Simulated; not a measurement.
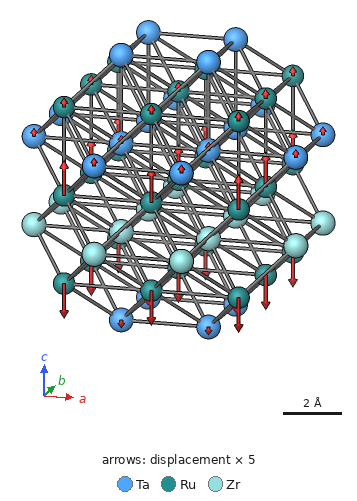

This is a relaxation of crystalline ZrTa$_{5}$Ru$_{6}$ (set up in P4/mmm). The starting structure is drawn; red arrows show the displacements (the part carried along by the change of the cell is left out), 5 times their true length.

The picture is a ball-and-stick view of the atoms within 5.8 Å of the atom that moves most (axes of the cell of the calculation), seen slightly off an axis.

Case: superlattice of 5 and 1 planes along [0 0 1].

All numbers below come from DFT PBE, scalar-relativistic, plane waves, PAW. Set-up: plane-wave cutoff 420 eV; k-point mesh 12 × 12 × 2; occupations gaussian; smearing width 0.1 eV; no spin polarisation; cell and atoms relaxed; force threshold 0.01 eV/Å; at most 45 steps.

Which element moves most?

Answer. Ruthenium: up to 0.26 Å, against 0.06 Å for tantalum.

What happened in the run?

Answer. The largest moves relative to the cell, 0.26 Å, are those of Ru atoms. Largest moves by element: Ru 0.26 Å, Ta 0.06 Å. Zr stays in place. The volume changes by +0.6 %, with a = b 3.190 → 3.096 Å (−2.9 %), c 19.139 → 20.442 Å (+6.8 %). Among the contacts that change: Ta–Zr 3.190 → 3.469 Å, Ta–Ta 3.190 → 3.369 Å, Ru–Zr 2.762 → 2.938 Å, Ru–Ta 2.762 → 2.659 Å. The space group stays P4/mmm (No. 123). Over 9 accepted moves (12 points after the start) the energy falls by 33.1 meV per atom. Largest force component: 0.83 eV/Å at the start, 0.0008 eV/Å at the end. The pressure goes from −0.51 to 0.00 GPa. The line search rejected the trial step at point 7 of the run, counted from 0. The SCF was repeated twice at an unchanged geometry on a basis and grid sized afresh for the cell, which shifted the energy by 0.2 meV per atom at most. The run took 8.2 min on 2 threads of Arm Neoverse V2 (shared host), peak memory 1.1 GiB.
